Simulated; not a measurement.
## Single-point calculation of SiO$_{2}$

SiO$_{2}$ (slab, 18 atoms in the cell), computed with DFT PBE+D3(BJ), scalar-relativistic, plane waves, PAW, no spin polarisation.

The structure derives from an entry of the Crystallography Open Database. It belongs to a series of runs on one base structure; here: the slab at its places in the relaxed adsorbed structure. Figures and captions count atoms from 1; the log counts them from 0 in places.

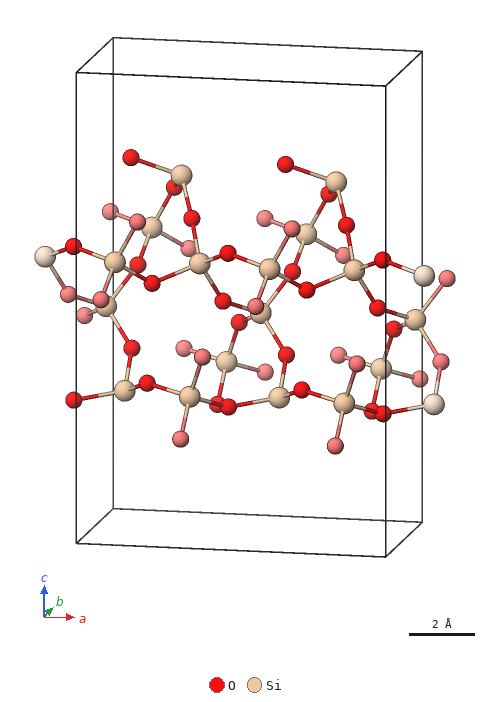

**Figure 1.** The structure as given in the input (ball-and-stick view of the 2 × 1 repeat of the cell, with the vacuum cut short, seen slightly off an axis; neighbours outside the cell are drawn fainter). Near neighbours in the crystal (not all of them lie inside the picture): O has 1 Si at 1.63 to 1.70 Å; O has 2 Si at 1.61 to 1.64 Å; Si has 3 O at 1.61 to 1.70 Å; Si has 4 O at 1.61 to 1.64 Å.

## Key numbers

| quantity | value |
| --- | --- |
| outcome | converged |
| electrons treated | 96 |
| free energy | −10635.7237 eV |
| vacuum level above the Fermi level, top face | 6.74 eV |
| vacuum level above the Fermi level, bottom face | 6.66 eV |
| Fermi energy | −3.132 eV |
| gap on the k-point mesh | 0.32 eV |
| work function (upper face) | 6.74 eV |
| largest force (length of the vector) | 6.541 eV/Å |
| hardware | 2 threads of Intel Xeon (Sapphire Rapids), 16 GiB of memory available, shared host |
| wall time | 12 s (CPU time 23 s) |
| peak memory | 0.97 GiB |

## Input file
```yaml
crystal:
  lattice:
    - [4.9152816797, 0.0, 0.0]
    - [0.0, 5.4220874377, 0.0]
    - [0.0, 0.0, 27.1488520929]
  atoms:
    - { symbol: O, position: [0.7268435836, 0.7797716621, 0.294671759] }
    - { symbol: O, position: [0.9310901161, 0.2202283379, 0.316021421] }
    - { symbol: Si, position: [0.2330595222, 0.3333333333, 0.3247972322] }
    - { symbol: Si, position: [0.7330595222, 0.0, 0.3354218476] }
    - { symbol: O, position: [0.4310901161, 0.1131049954, 0.3441976589] }
    - { symbol: O, position: [0.2268435836, 0.5535616712, 0.3655473209] }
    - { symbol: O, position: [0.8420663004, 0.8868950046, 0.3871565407] }
    - { symbol: Si, position: [0.0338809555, 0.6666666667, 0.4085062027] }
    - { symbol: O, position: [0.8420663004, 0.4464383288, 0.4298558647] }
    - { symbol: O, position: [0.2180843907, 0.7559132304, 0.4546535854] }
    - { symbol: O, position: [0.4461751772, 0.1848958423, 0.4582042968] }
    - { symbol: Si, position: [0.723415975, 0.3128178086, 0.4783846283] }
    - { symbol: Si, position: [0.2492549814, 0.0007820775, 0.4887029589] }
    - { symbol: O, position: [0.9524248643, 0.121268663, 0.4998947641] }
    - { symbol: O, position: [0.629565995, 0.4921545149, 0.5228801676] }
    - { symbol: O, position: [0.4107786463, 0.9347831346, 0.5397361515] }
    - { symbol: Si, position: [0.5188586209, 0.6776338462, 0.5648632298] }
    - { symbol: O, position: [0.2166500577, 0.5730421376, 0.587529456] }
basis:
  ecutwfc: 420
kpoints:
  mp_grid: { grid: [3, 3, 1] }
hamiltonian:
  xc: pbe
  dispersion: d3bj
scf:
  occupations: { method: gaussian, width: 0.05 }
output:
  forces: true
  eigenvalues: true
  write_density: true
  volumetric_format: npy
efield:
  axis: 3
  dipole_correction: true
  ramp_width: 0.04
```

Run as:
```bash
dft run input.yaml --threads 2 --pin off --max-ram 6144MiB --backend cpu --events-out ev --progress --plain --runs-dir out
```

## Output
```
Engine: dft, x86_64-unknown-linux-gnu
Pseudopotentials: kind: paw
Pseudopotential: O, paw, valence charge 6, recommended cutoff 420 eV (normal), O.paw
Pseudopotential: Si, paw, valence charge 4, recommended cutoff 420 eV (normal), Si.paw
Functional definition: PBE
  parameter kappa = 0.804
  parameter beta = 0.06672455060314922
  exchange = pbe_x(kappa = kappa, mu = beta*pi^2/3)
  correlation = pbe_c(beta = beta)
Crystal: 18 atoms, lattice volume = 723.546 Å³
Basis set: ecut = 420 eV, 14105 PW (Γ), exchange–correlation on 72×80×384 points (8 copies of the dense FFT grid, shifted against one another)
Bands: 66, of which v1, the nominal top of the filled ones, is band 48 counted from 1 (47 counted from 0)
Symmetry: 1 space group operations
Space group: P1 (ITA 1), of the structure as read, at distance tolerance 9.0e-5 Å
k-points: 5 of 9 (time reversal used)
Non-local potential: O, projectors of the file, l = 0: 2, l = 1: 2, l = 2: 1
Non-local potential: Si, projectors of the file, l = 0: 2, l = 1: 2, l = 2: 2
PAW form: soft (Blöchl's): semilocal exchange-correlation on the pseudo side does not see the compensation charge
PAW one-centre angular grid: O, 110 points (default); XC on 64 Gauss nodes
PAW one-centre angular grid: Si, 110 points (default); XC on 64 Gauss nodes
Initial density: superposition of atomic densities (neutral atoms: chi_scale 0, normalization atom), corrected by the library's trained network
Initial wavefunctions: pseudopotential atomic-orbital guess
Functional: x = pbe(κ = 0.804, μ = 0.2195149727645171), c = pbe(β = 0.06672455060314922)
SCF iter   1: F=—  HF=-10635.748024 eV  |F-HF|=—  |Δ(HF+E_count)|=         —  Δρ=5.44e-3  dr2=1.48e-1  ethr=1.77e-3  p=-0.005 e·Å  D=-1.28e-3 V/Å  ΔV_dip=0.03 eV  dr2_dipole=1.01e-4  V_vac-E_F(+/−)=6.82/6.78 eV  ⟨swp⟩=8.2  Hψ=1808  notcnv=0  defer=48
efield: sawtooth ramp at fractional position 0.9211 (placed from the atoms, in the widest stretch of the axis that holds none; the zero of the levels goes with the place), width 0.0400; the density the first Hamiltonian is built on has a dipole p = -0.005 e·Å; the dipole correction subtracts the counter field D = -1.28e-3 V/Å, which shifts the + side's vacuum level by +0.03 eV against the − side's; the planar-averaged density in the ramp window peaks in size at 8.7e-7 e/Å³
preconditioner: auto → Resta (q_TF=auto, 1.948 Å⁻¹)  ε∞=1.8  [insulator: Δε(μ)=0.484 eV  Ē_g=14.846 eV  σ=0.050 eV  W_gap=1.00  n_scr=96 (ndim 8)  ℏωp=13.5 eV  f_vac=0.642  D(μ)=0.00/eV (n_scr^D=0)  ε∞_Penn≈1.8  vacuum switching on, ρ_ref=1.6e-2 e/Å³]
SCF iter   2: F=—  HF=-10635.755257 eV  |F-HF|=—  |Δ(HF+E_count)|=   7.23e-3  Δρ=7.99e-3  dr2=5.63e-1  ethr=1.54e-4  p=0.003 e·Å  D=8.23e-4 V/Å  ΔV_dip=-0.02 eV  dr2_dipole=1.45e-3  V_vac-E_F(+/−)=6.62/6.64 eV  ⟨swp⟩=3.0  Hψ=621  notcnv=0  defer=61
SCF iter   3: F=—  HF=-10635.786888 eV  |F-HF|=—  |Δ(HF+E_count)|=   3.16e-2  Δρ=7.39e-3  dr2=5.94e-1  ethr=1.54e-4  p=-0.012 e·Å  D=-2.99e-3 V/Å  ΔV_dip=0.08 eV  dr2_dipole=1.41e-3  V_vac-E_F(+/−)=6.84/6.76 eV  ⟨swp⟩=3.0  Hψ=508  notcnv=0  defer=61
SCF iter   4: F=—  HF=-10635.742619 eV  |F-HF|=—  |Δ(HF+E_count)|=   4.43e-2  Δρ=4.28e-3  dr2=2.16e-1  ethr=1.54e-4  p=-0.008 e·Å  D=-2.08e-3 V/Å  ΔV_dip=0.06 eV  dr2_dipole=2.43e-4  V_vac-E_F(+/−)=6.79/6.73 eV  ⟨swp⟩=2.2  Hψ=429  notcnv=0  defer=60
SCF iter   5: F=—  HF=-10635.725156 eV  |F-HF|=—  |Δ(HF+E_count)|=   1.75e-2  Δρ=1.50e-3  dr2=2.70e-2  ethr=1.54e-4  p=-0.010 e·Å  D=-2.44e-3 V/Å  ΔV_dip=0.07 eV  dr2_dipole=5.01e-5  V_vac-E_F(+/−)=6.75/6.68 eV  ⟨swp⟩=2.0  Hψ=307  notcnv=0  defer=60
SCF iter   6: F=—  HF=-10635.723590 eV  |F-HF|=—  |Δ(HF+E_count)|=   1.57e-3  Δρ=3.71e-4  dr2=1.12e-3  ethr=2.82e-5  p=-0.010 e·Å  D=-2.43e-3 V/Å  ΔV_dip=0.07 eV  dr2_dipole=8.87e-6  V_vac-E_F(+/−)=6.72/6.66 eV  ⟨swp⟩=2.0  Hψ=301  notcnv=0  defer=60
SCF iter   7: F=—  HF=-10635.723599 eV  |F-HF|=—  |Δ(HF+E_count)|=   9.74e-6  Δρ=1.79e-4  dr2=3.40e-4  ethr=1.17e-6  p=-0.011 e·Å  D=-2.74e-3 V/Å  ΔV_dip=0.07 eV  dr2_dipole=4.28e-7  V_vac-E_F(+/−)=6.74/6.66 eV  ⟨swp⟩=2.0  Hψ=405  notcnv=0  defer=60
SCF iter   8: F=—  HF=-10635.723602 eV  |F-HF|=—  |Δ(HF+E_count)|=   3.21e-6  Δρ=4.09e-5  dr2=1.02e-5  ethr=3.55e-7  p=-0.011 e·Å  D=-2.76e-3 V/Å  ΔV_dip=0.08 eV  dr2_dipole=1.08e-8  V_vac-E_F(+/−)=6.74/6.66 eV  ⟨swp⟩=1.0  Hψ=270  notcnv=0  defer=60
SCF iter   9: F=—  HF=-10635.723746 eV  |F-HF|=—  |Δ(HF+E_count)|=   1.43e-4  Δρ=2.38e-5  dr2=5.08e-6  ethr=1.06e-8  p=-0.011 e·Å  D=-2.80e-3 V/Å  ΔV_dip=0.08 eV  dr2_dipole=5.89e-8  V_vac-E_F(+/−)=6.74/6.66 eV  ⟨swp⟩=2.0  Hψ=448  notcnv=0  defer=60
SCF iter  10: F=—  HF=-10635.723747 eV  |F-HF|=—  |Δ(HF+E_count)|=   7.84e-7  Δρ=1.13e-5  dr2=1.21e-6  ethr=5.30e-9  p=-0.011 e·Å  D=-2.83e-3 V/Å  ΔV_dip=0.08 eV  dr2_dipole=7.80e-9  V_vac-E_F(+/−)=6.74/6.66 eV  ⟨swp⟩=1.0  Hψ=270  notcnv=0  defer=60
SCF iter  11: F=-10635.723747 eV  HF=-10635.723747 eV  |F-HF|=2.92e-8  |Δ(HF+E_count)|=   2.00e-7  Δρ=2.52e-6  dr2=6.69e-8  ethr=1.04e-10  p=-0.011 e·Å  D=-2.85e-3 V/Å  ΔV_dip=0.08 eV  dr2_dipole=1.42e-10  V_vac-E_F(+/−)=6.74/6.66 eV  ⟨swp⟩=20.2  Hψ=2515  notcnv=0
SCF 1 converged in 11 iterations: F = -10635.723747 eV  dr2 = 6.69e-8
  greatest PAW one-centre occupation: 0.873 electrons in one spin orbital (limit 2), on the O atom at site 17 (counted from 0), in its partial waves of l = 0
```

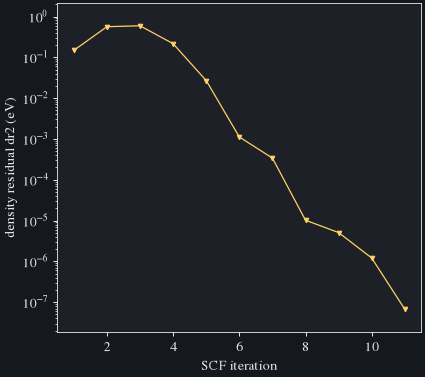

**Figure 2.** Convergence of the self-consistent field: density residual dr2 against the SCF iteration. The residual comes down, with one marked jump up, by a factor of about 4, at step 2.

```
SCF converged after 11 iterations
Free energy (F): -10635.723747 eV
Harris-Foulkes:  -10635.723747 eV  (|F-HF|=2.92e-8)
Internal energy: -10635.723746 eV  (E = F + TS)
E sigma→0 (E₀):  -10635.723747 eV
Entropy (-TS):   -0.000001 eV (-0.000 meV/atom)
Fermi energy:    -3.132091 eV
Dipole field:    D = -0.002855 V/Å  (p = -0.011418 e·Å, saw-weighted, corrected)
Work function:   Φ+ = 6.7371 eV   Φ− = 6.6596 eV
Levels:          The Fermi level and band energies are counted from a zero that moves with the ramp; work functions are not
--- Per-component energies (eV) ---
  E_band       = -1105.890113
  E_kinetic    = 2388.167684
  E_local      = -73188.385708  (includes V_loc(G=0)·N_el)
  E_nonlocal   = 720.298457
  E_hartree    = 35419.439607
  E_xc         = -1217.444373
  E_vxc        = -1411.466969  (∫ρ·V_xc dr)
  E_paw        = -4981.957164  (= ΣΔE_a)
  E_vpaw       = -453.362046  (= ΣTr[D̂ρ^β])
  E_aug_tail   = 0.030428  (compensation charges beyond the density's cutoff)
  E_efield     = 0.000016  (sawtooth field / dipole correction)
  E_vefield    = -0.057400  (∫n·V_field dr)
  E_ewald      = 30226.161297
  E_disp       = -2.033991  (pairwise vdW)
  E_smearing   = -0.000001  (= −TS)
  E_closure    = -0.000000  (closes the sum)
  Σ components = -10635.723747   (vs F -10635.723747, Δ=0.00e0)
--- Forces (eV/Å), atoms counted from 1 ---
  atom   1  O     -0.24155519     0.46005456     0.57777553
  atom   2  O      1.48626987     1.55055647    -0.48240860
  atom   3  Si    -0.97818197    -0.20069183     2.37047092
  atom   4  Si     0.41653751    -3.60015395    -2.27854499
  atom   5  O     -0.95156564     1.53456470    -0.49302976
  atom   6  O      0.55488800    -0.37289491    -0.88482348
  atom   7  O      0.55856926     0.20614409     1.26502464
  atom   8  Si    -0.96382841     0.11961244     0.16599280
  atom   9  O      0.09276851     0.30660075    -0.21958296
  atom  10  O      0.01143976     0.00915297    -0.05810720
  atom  11  O      0.08052597     0.22251352    -0.00591678
  atom  12  Si     0.43174978    -0.29014001    -0.17916388
  atom  13  Si    -0.01065298    -0.00603581     0.24221788
  atom  14  O     -0.04071505    -0.03481662    -0.06147189
  atom  15  O      1.11586497     0.68525276     0.53932559
  atom  16  O      1.00787708     0.63080165    -0.21245244
  atom  17  Si    -6.27793466    -1.81703895    -0.25972009
  atom  18  O      3.70793981     0.59651964    -0.02578656
  max |Σ_I F_I| component: 2.01e-4 eV/Å
--- Band table (eV; the first three rows and the last of 5) ---
  k-point 0: bands = ["-24.5557", "-24.2619", "-23.5218", "-23.1468", "-22.9818", "-22.8577", "-22.8340", "-22.5519", "-22.5419", "-22.4542", "-19.3547", "-19.1226", "-13.5288", "-13.4667", "-13.0713", "-12.4375", "-10.9659", "-10.7484", "-10.6196", "-10.5318", "-10.3176", "-10.0789", "-8.6360", "-8.3423", "-8.2457", "-8.1286", "-7.9498", "-7.7964", "-7.7054", "-7.5391", "-7.2621", "-7.0992", "-6.9119", "-6.8570", "-6.6335", "-6.5856", "-6.4359", "-6.2897", "-6.1167", "-6.0511", "-5.8782", "-5.6434", "-5.4354", "-4.8706", "-4.0139", "-3.5245", "-3.4742", "-3.3239", "-2.9798", "-2.8219", "1.4850", "2.6947", "2.8695", "3.0161", "3.3574", "3.5051", "3.6367", "3.8277", "3.9674", "4.1591", "4.2534", "4.4430", "4.7179", "4.8229", "5.0408", "5.3841"]
  k-point 1: bands = ["-24.3748", "-24.1925", "-23.8297", "-23.4304", "-22.9676", "-22.8339", "-22.5832", "-22.5543", "-22.5162", "-22.4116", "-19.3602", "-19.1343", "-14.0941", "-13.5700", "-12.3452", "-11.8852", "-11.2355", "-10.8895", "-10.7259", "-10.6119", "-10.4123", "-9.9736", "-8.7610", "-8.4144", "-8.2573", "-8.0491", "-7.8747", "-7.8109", "-7.5530", "-7.3883", "-7.2124", "-7.1298", "-7.0071", "-6.8437", "-6.6527", "-6.5804", "-6.4545", "-6.3649", "-6.1494", "-6.0510", "-5.7858", "-5.7154", "-5.4965", "-4.9884", "-4.0050", "-3.5041", "-3.4921", "-3.3000", "-2.8698", "-2.7718", "1.9705", "2.5111", "2.8880", "3.2733", "3.3605", "3.7103", "3.8369", "4.0158", "4.1861", "4.2675", "4.4434", "4.4940", "4.7559", "4.9204", "5.0823", "5.3321"]
  k-point 2: bands = ["-24.3332", "-24.0436", "-23.7235", "-23.4103", "-23.1148", "-22.9362", "-22.7619", "-22.5393", "-22.5065", "-22.4479", "-19.3562", "-19.1063", "-13.6512", "-13.2807", "-12.7948", "-12.1665", "-11.4216", "-10.9067", "-10.5962", "-10.4675", "-10.4038", "-9.8088", "-8.5002", "-8.3658", "-8.1963", "-8.1272", "-8.0184", "-7.8318", "-7.6665", "-7.5155", "-7.3831", "-7.2694", "-7.1367", "-6.9388", "-6.7653", "-6.6113", "-6.4936", "-6.3298", "-6.1039", "-5.9413", "-5.7904", "-5.5854", "-5.5103", "-4.8640", "-3.9179", "-3.6755", "-3.4880", "-3.3073", "-2.7903", "-2.3495", "2.1872", "2.7470", "2.9991", "3.2990", "3.5655", "3.7499", "3.9095", "4.0386", "4.2841", "4.3819", "4.6259", "4.6383", "4.8158", "4.9219", "5.0897", "5.3254"]
  k-point 4: bands = ["-24.2198", "-23.9837", "-23.7238", "-23.6295", "-23.1602", "-22.8947", "-22.7781", "-22.5326", "-22.4937", "-22.4204", "-19.3599", "-19.1184", "-13.7263", "-13.3251", "-12.3486", "-11.8604", "-11.7593", "-11.2480", "-10.6266", "-10.4252", "-10.2428", "-9.9824", "-8.6438", "-8.5900", "-8.2653", "-8.1603", "-7.8849", "-7.7612", "-7.5244", "-7.3823", "-7.3278", "-7.1846", "-6.9240", "-6.8722", "-6.7634", "-6.5730", "-6.3668", "-6.2658", "-6.1771", "-6.0500", "-5.9258", "-5.7028", "-5.5789", "-4.9128", "-3.9141", "-3.5860", "-3.5032", "-3.2991", "-2.8736", "-2.3360", "2.5393", "2.8448", "3.0139", "3.2475", "3.6607", "3.8584", "4.0613", "4.2380", "4.4238", "4.6098", "4.6990", "4.8063", "4.9898", "5.0676", "5.2398", "5.4509"]
```

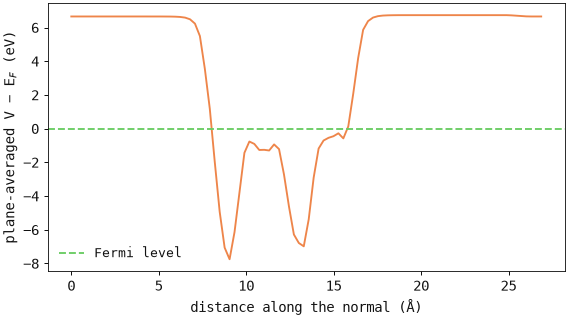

**Figure 3.** Plane average of the electrostatic potential energy of an electron across the cell, from the Fermi level. The vacuum level lies 6.74 eV above the Fermi level on the upper side and 6.66 eV on the lower.

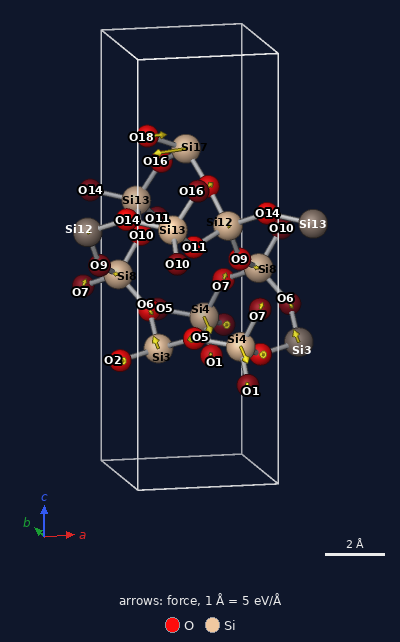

**Figure 4.** Forces on the atoms as yellow arrows (ball-and-stick view of the cell of the calculation, with the vacuum cut short, seen slightly off an axis; neighbours outside the cell are drawn fainter; atoms are numbered from 1 in the order of the input); the smallest are left out. The largest act on Si17 (6.54 eV/Å); Si4 (4.28 eV/Å); O18 (3.76 eV/Å); Si3 (2.57 eV/Å), among others. The geometry is not a stationary point of this energy.

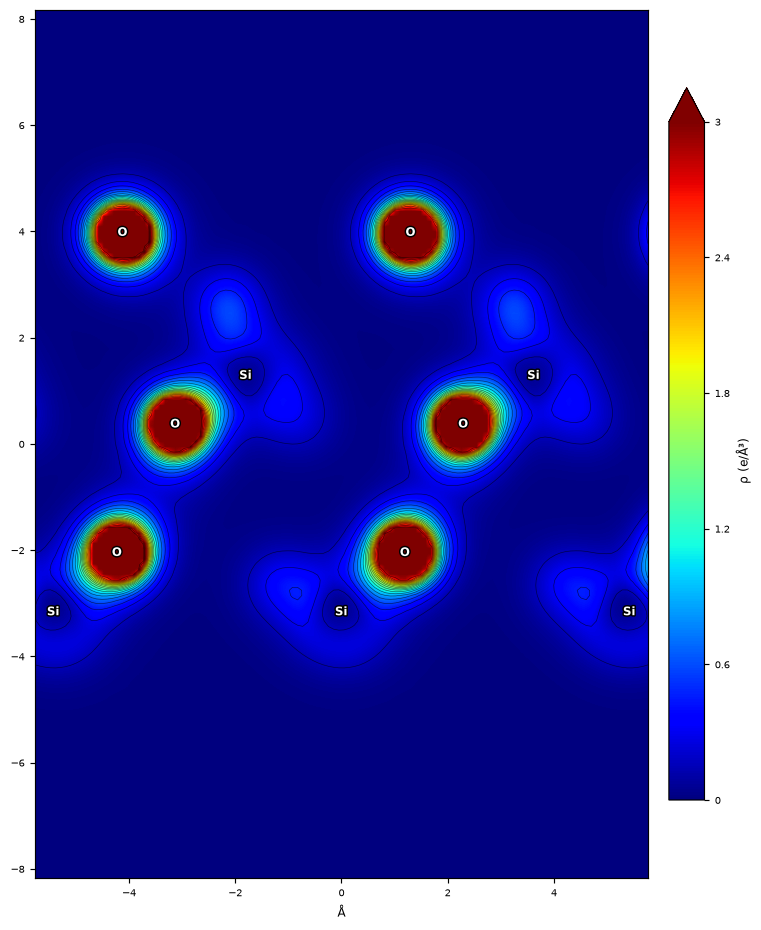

**Figure 5.** Valence electron density on the (100) plane of the calculation cell, a cut from vacuum to vacuum. The plane passes through Si and O nuclei. Si–O (1.63 Å): ρ is about 1.2 e/Å³ halfway. The density dies away to nearly zero in the vacuum. In a PAW calculation such maps are meaningful between the atoms, not at the nuclei.
